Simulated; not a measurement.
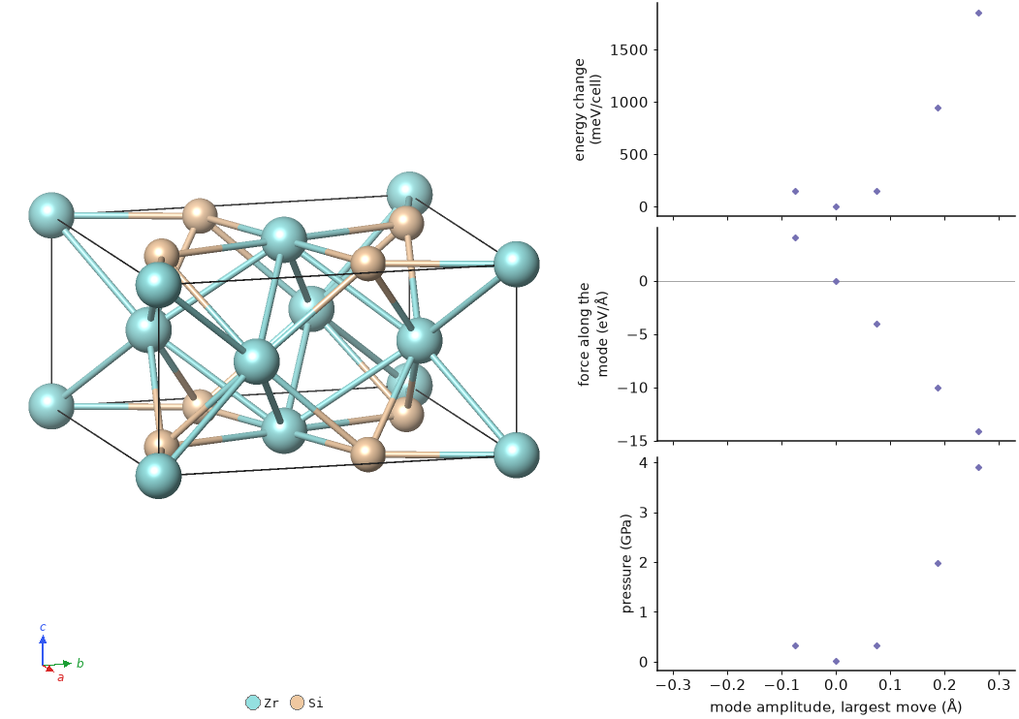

The picture above shows the energy change, force along the mode and pressure against mode amplitude for Zr₃Si₂, space group P4/mbm (No. 127). The cell is drawn beside the plot.

Structure:
```xyz
10
Lattice="7.1084 0.0000 0.0000 0.0000 7.1084 0.0000 0.0000 0.0000 3.7051" Properties=species:S:1:pos:R:3 pbc="T T T"
Zr    1.2363    4.7905    1.8526
Zr    5.8722    2.3180    1.8526
Zr    2.3180    1.2363    1.8526
Zr    4.7905    5.8722    1.8526
Zr    0.0000    0.0000    0.0000
Zr    3.5542    3.5542    0.0000
Si    4.4211    0.8668    0.0000
Si    2.6874    6.2416    0.0000
Si    6.2416    4.4211    0.0000
Si    0.8668    2.6874    0.0000
```

Displacement pattern for amplitude 1 (x, y, z for each atom, in the order of the cell):
```csv
atom,x,y,z
Zr1,0.00,0.00,-0.30
Zr2,0.00,0.00,-0.30
Zr3,0.00,0.00,-0.30
Zr4,0.00,0.00,-0.30
Zr5,0.00,0.00,-0.02
Zr6,0.00,0.00,-0.02
Si7,0.00,0.00,1.00
Si8,0.00,0.00,1.00
Si9,0.00,0.00,1.00
Si10,0.00,0.00,1.00
```

Computed with an electronic-structure code: a normal mode of the cell frozen into a crystal at growing amplitude, by plane-wave density functional theory with PAW datasets, free energies less that of the undisturbed cell, pressure positive in compression; scalar-relativistic. Level: r2SCAN, no spin polarisation.

wave cutoff 500 eV; k mesh 6×6×10; occupations Gaussian; smearing width 0.15 eV; k shift (0, 0, 0) (mesh steps); start relaxed.

The points at mode amplitude −0.225, −0.075, 0.15 and 0.3 follow from computed ones by symmetry.

The points at mode amplitude −0.3000 Å, −0.2250 Å, −0.1500 Å, 0.1500 Å, 0.2250 Å and 0.3000 Å are left out of the plot. What values does the calculation give there?

| mode amplitude, largest move (Å) | energy change (meV/cell) | force along the mode (eV/Å) | pressure (GPa) |
| --- | --- | --- | --- |
| −0.3000 | 2420.3 | 16.2 | 5.109 |
| −0.2250 | 1361.0 | 12.1 | 2.866 |
| −0.1500 | 607.2 | 8.0 | 1.265 |
| 0.1500 | 607.2 | −8.0 | 1.265 |
| 0.2250 | 1361.0 | −12.1 | 2.866 |
| 0.3000 | 2420.3 | −16.2 | 5.109 |

Time and hardware: 7 of the runs behind this (r2SCAN single point; inputs of 10 atoms) took 30 to 67 s of wall time each (median 43 s), on 2 threads of virtual AMD Turin (Zen 5). Launch command: `dft run input.yaml --threads 2 --pin off --max-ram 5120MiB --backend cpu --events-out ev --progress --plain --runs-dir out`. The hosts were shared with other jobs. The program was a development build.
